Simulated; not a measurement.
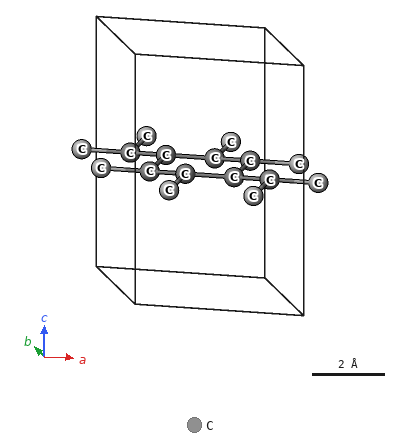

**Figure 1.** The input geometry (ball-and-stick view of the 2 × 2 repeat of the cell, with the vacuum cut short, seen slightly off an axis; neighbours outside the cell are drawn fainter). Near neighbours in the crystal (not all of them lie inside the picture): C has 3 C at 1.32 to 1.60 Å.

**Single-point calculation, with input and output: C**

System: C (P-1, 2 atoms in the cell).
Method: DFT r2SCAN, scalar-relativistic, plane waves, PAW, no spin polarisation.

The structure derives from a Materials Project entry. It belongs to a series of runs on one base structure; here: all atoms moved at random, sigma 0.15 A a component. Figures and captions count atoms from 1; the log counts them from 0 in places.

The program's output:
```
Engine: dft, x86_64-unknown-linux-gnu
Pseudopotentials: kind: paw
Pseudopotential: C, paw, valence charge 4, recommended cutoff 500 eV (meta_gga), C.paw
Functional definition: r2SCAN
  parameter k0 = 0.174
  parameter k1 = 0.065
  parameter a1 = 4.9479
  exchange = r2scan_x(k0 = k0, k1 = k1, a1 = a1)
  correlation = r2scan_c
Crystal: 2 atoms, lattice volume = 44.525 Å³
Basis set: ecut = 500 eV, 1141 PW (Γ), exchange–correlation on 72×72×256 points (64 copies of the dense FFT grid, shifted against one another)
Bands: 8, of which v1, the nominal top of the filled ones, is band 4 counted from 1 (3 counted from 0)
Symmetry: 2 space group operations
Space group: P-1 (ITA 2), of the structure as read, at distance tolerance 3.5e-5 Å
k-points: 652 of 1296
Non-local potential: C, projectors of the file, l = 0: 2, l = 1: 2, l = 2: 1
PAW form: soft (Blöchl's): semilocal exchange-correlation on the pseudo side does not see the compensation charge
PAW frozen core: C, regenerated for the run's functional (the file was generated under x = pbe(κ = 0.804, μ = 0.2195149727645171), c = pbe(β = 0.06672455060314922))
PAW one-centre angular grid: C, 302 points (default); XC on 239 of its mesh's 2573 points in the sphere
Initial density: superposition of atomic densities (neutral atoms: chi_scale 0, normalization atom), corrected by the library's trained network
Initial wavefunctions: pseudopotential atomic-orbital guess
Functional: x = r2scan, c = r2scan; τ floored in thin density (d = 2e-4 eV/Å³)
SCF iter   1: F=—  HF=-502.408485 eV  |F-HF|=—  |Δ(HF+E_count)|=         —  Δρ=4.86e-3  dr2=3.52e-3  dr2_τ=4.31e-1  ethr=1.77e-3  ⟨swp⟩=5.7  Hψ=39158  notcnv=0
preconditioner: auto → none  [metal: Δε(μ)=0.158 eV  Ē_g=17.302 eV  σ=0.150 eV  W_gap=0.48  n_scr=4 (ndim 8)  ℏωp=15.7 eV  f_vac=0.570  D(μ)=0.09/eV (n_scr^D=0)  sad-step TF]
SCF iter   2: F=—  HF=-502.442589 eV  |F-HF|=—  |Δ(HF+E_count)|=   3.41e-2  Δρ=3.41e-3  dr2=1.78e-3  dr2_τ=7.28e-5  ethr=4.40e-5  ⟨swp⟩=2.0  Hψ=15648  notcnv=0
SCF iter   3: F=—  HF=-502.444612 eV  |F-HF|=—  |Δ(HF+E_count)|=   2.02e-3  Δρ=1.13e-3  dr2=3.43e-4  dr2_τ=4.99e-5  ethr=2.23e-5  ⟨swp⟩=2.9  Hψ=10113  notcnv=0
SCF iter   4: F=—  HF=-502.444621 eV  |F-HF|=—  |Δ(HF+E_count)|=   8.95e-6  Δρ=5.86e-4  dr2=7.85e-5  dr2_τ=3.48e-6  ethr=4.28e-6  ⟨swp⟩=1.9  Hψ=6742  notcnv=0
SCF iter   5: F=—  HF=-502.444690 eV  |F-HF|=—  |Δ(HF+E_count)|=   6.96e-5  Δρ=1.42e-4  dr2=3.74e-6  dr2_τ=4.13e-7  ethr=9.81e-7  ⟨swp⟩=2.0  Hψ=8789  notcnv=0
SCF iter   6: F=—  HF=-502.444696 eV  |F-HF|=—  |Δ(HF+E_count)|=   5.45e-6  Δρ=4.59e-5  dr2=3.93e-7  dr2_τ=1.70e-8  ethr=4.67e-8  ⟨swp⟩=2.1  Hψ=6534  notcnv=0
SCF iter   7: F=-502.444696 eV  HF=-502.444696 eV  |F-HF|=2.51e-10  |Δ(HF+E_count)|=   1.81e-7  Δρ=9.83e-6  dr2=1.75e-8  dr2_τ=8.97e-10  ethr=1.25e-9  ⟨swp⟩=12.7  Hψ=41844  notcnv=0
SCF 1 converged in 7 iterations: F = -502.444696 eV  dr2 = 1.75e-8
  greatest PAW one-centre occupation: 0.696 electrons in one spin orbital (limit 2), on the C atom at site 1 (counted from 0), in its partial waves of l = 0
WARN: The output density's exchange-correlation potential varies sharply where the density is thin. Do not read a vacuum level from v_tot or v_xc, or from such a field of the output density. On a cell that repeats whose density bears no net charge and no dipole along the vacuum's axis use v_es (v_loc + v_h of the components); under efield.dipole_correction with no amplitude use v_es + v_field, which holds any external_charges[].barrier, or the levels of the report's work_function block, which leave it out; under a non-zero efield.amplitude the vacuum is tilted and has no level; on a cell that repeats and bears such a dipole with no correction it is tilted too, and efield.dipole_correction with no amplitude gives each side of its ramp a level where efield: is served; in a cell that repeats whose density bears a net charge (total_charge, or a fill off its count) it is curved and has none; of a slab under crystal.periodic whose density bears no net charge use v_es, which has a level on each side, short of where the two are joined; of another it falls or rises all the way out and has none; of a slab beside external_charges read slab_vacuum_level instead, which it has where they leave it neutral. The grid or the basis barely resolves most such structure, and the values can differ between equally converged runs; as a rule a tighter scf.convergence.dr2_threshold does not remove it. Where the density itself ripples (under the LDA too) a higher basis.ecutwfc lessens it. The files hold the spikes' plane waves up to the density's cutoff. Files: v_tot_of_output_density and the like, and their columns of v_z.tsv (output.write_potential); v_xc_of_output_density and the like, and their columns of v_comp_z.tsv (output.write_potential_components). Measured: with its Gaussian average of σ = 0.25 Å subtracted twice, the exchange-correlation potential is over 0.1 eV at 1336 of the grid points where the equally averaged density (valence and model cores) is under 1e-3 e/Å³, and 1.37 eV at the most among them, at an averaged density of 3.6e-6 e/Å³. The input density's (outcome.potential() and, of a run that writes arrays, v_tot and v_xc) is over 0.1 eV, so measured, at 1338 points of its own thin density, 1.41 eV at the most. See output.write_potential in the manual, Limitations
SCF converged after 7 iterations
Free energy (F): -502.444696 eV
Harris-Foulkes:  -502.444696 eV  (|F-HF|=2.51e-10)
Internal energy: -502.443710 eV  (E = F + TS)
E sigma→0 (E₀):  -502.444203 eV
Entropy (-TS):   -0.000986 eV (-0.493 meV/atom)
Fermi energy:    0.063660 eV
--- Per-component energies (eV) ---
  E_band       = -76.302082
  E_kinetic    = 182.438375
  E_local      = -1204.557720  (includes V_loc(G=0)·N_el)
  E_nonlocal   = 54.596073
  E_hartree    = 514.158444
  E_xc         = -94.419684
  E_vxc        = -130.944861  (∫ρ·V_xc dr)
  E_paw        = -201.853548  (= ΣΔE_a)
  E_vpaw       = -13.606883  (= ΣTr[D̂ρ^β])
  E_aug_tail   = 0.000010  (compensation charges beyond the density's cutoff)
  E_vtau       = 7.453647  (kinetic-family band-sum trace: ∫τ·v_τ [+ j·A + Jᵃ·Aᵃ] dr)
  E_ewald      = 247.243887
  E_core_change = -0.049547  (= ΣΔE_core)
  E_smearing   = -0.000986  (= −TS)
  E_closure    = 0.000000  (closes the sum)
  Σ components = -502.444696   (vs F -502.444696, Δ=0.00e0)
--- Forces (eV/Å), atoms counted from 1 ---
  atom   1  C     -1.82061643     7.26975952     1.88139438
  atom   2  C      1.82061643    -7.26975952    -1.88139438
  max |Σ_I F_I| component: 0.00e0 eV/Å
--- Stress (GPa, compression-positive) ---
       12.110878      -1.324434       0.837823
       -1.324433       0.936190      -3.345467
        0.837823      -3.345467      -0.865715
  P = ⅓ Tr σ = 4.0605 GPa (40.605 kbar)
--- Band table (eV; the first three rows and the last of 652) ---
  k-point 0: bands = ["-20.6543", "-7.9679", "-5.4990", "0.1108", "3.4940", "5.5303", "6.0072", "7.2637"]
  k-point 1: bands = ["-20.6543", "-7.9680", "-5.4990", "0.1110", "3.6900", "5.1901", "5.5363", "8.3462"]
  k-point 2: bands = ["-20.6543", "-7.9682", "-5.4990", "0.1111", "4.1938", "4.3561", "5.5342", "9.6252"]
  k-point 651: bands = ["-14.8540", "-14.7671", "-5.4908", "-1.6168", "0.7058", "7.3671", "12.1413", "12.1700"]
```

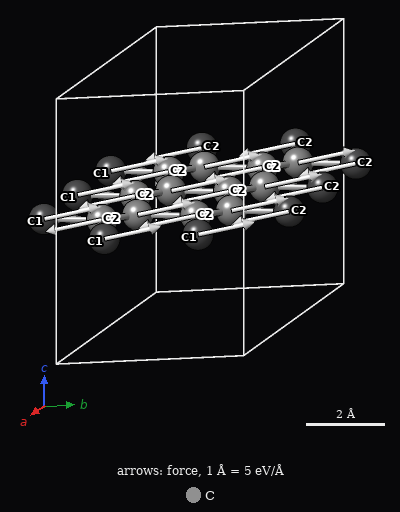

**Figure 2.** Forces on the atoms as white arrows (ball-and-stick view of the 3 × 2 repeat of the cell, with the vacuum cut short, seen slightly off an axis; neighbours outside the cell are drawn fainter; atoms are numbered from 1 in the order of the input). The largest act on C1, C2 (7.73 eV/Å). The geometry is not a stationary point of this energy.

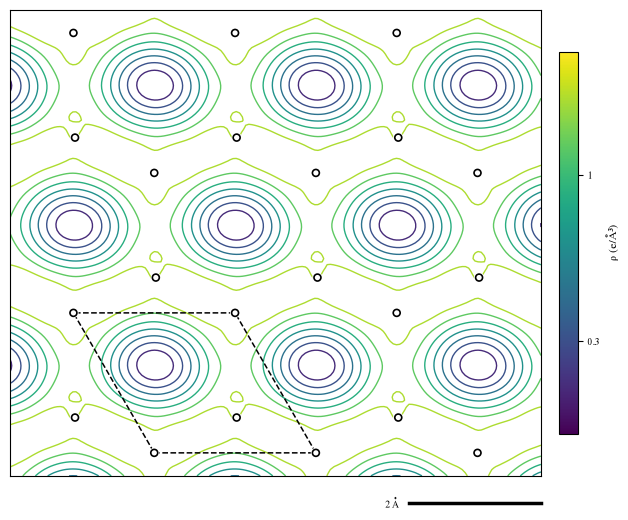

**Figure 3.** Valence charge density (pseudo) on the (001) plane of the conventional cell. Circles mark the nuclei in the plane (C). The section cuts through C sites. C–C (1.32 Å): the density is about 2.5 e/Å³ at the midpoint, a local maximum along the line. C–C (1.37 Å): ρ is about 2.3 e/Å³ halfway, a local maximum along the line. Away from the nuclei the density in this plane falls to 0.15 e/Å³ at its lowest. In a PAW calculation such maps are meaningful between the atoms, not at the nuclei.

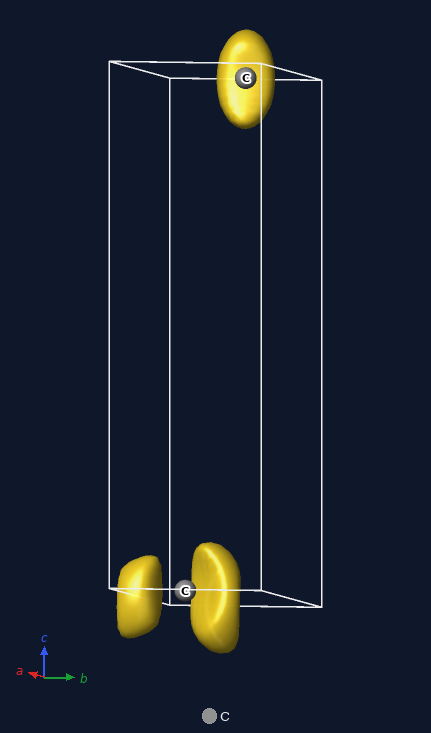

**Figure 4.** Isosurface of the ELF at 0.75 (yellow), seen at an oblique angle. Core shells and regions of very low density are left out. Sticks mark near contacts. The outline is the cell set on symmetry axes. Values along some short contacts: C–C (1.32 Å): the ELF peaks at about 0.95 between the atoms (inside overlapping PAW spheres, so only a guide) (a double or triple bond).

The run was set up as follows.

The input:
```yaml
crystal:
  lattice:
    - [2.4559599776, 0.0, 0.0]
    - [-1.2279799888, 2.1269237313, 0.0]
    - [0.0, 0.0, 8.5238458842]
  atoms:
    - { symbol: C, position: [0.3179733174, 0.6261834771, -0.0075019049] }
    - { symbol: C, position: [0.6820266826, 0.3738165229, 0.0075019049] }
basis:
  ecutwfc: 500
kpoints:
  mp_grid: { grid: [18, 18, 4] }
hamiltonian:
  xc: r2scan
scf:
  occupations: { method: gaussian, width: 0.15 }
output:
  forces: true
  stress: true
  eigenvalues: true
  write_density: true
  write_potential: true
  elf: true
  volumetric_format: npy
```

Launched with:
```bash
dft run input.yaml --threads 1 --pin off --max-ram 2560MiB --backend cpu --events-out ev --progress --plain --runs-dir out
```

Summary:

| quantity | value |
| --- | --- |
| outcome | converged |
| space group (tolerance 0.01 Å) | P-1 (2) |
| electrons treated | 8 |
| free energy | −502.4447 eV |
| Fermi energy | 0.064 eV |
| gap on the k-point mesh | none (metallic) |
| pressure | 4.06 GPa |
| largest force (length of the vector) | 7.727 eV/Å |
| hardware | 1 thread of AMD EPYC (Zen 5), 32 GiB of memory available, shared host |
| wall time | 14 s |
| peak memory | 0.69 GiB |

Remarks:

Warnings of the run: the exchange-correlation potential is rough where the density is thin.
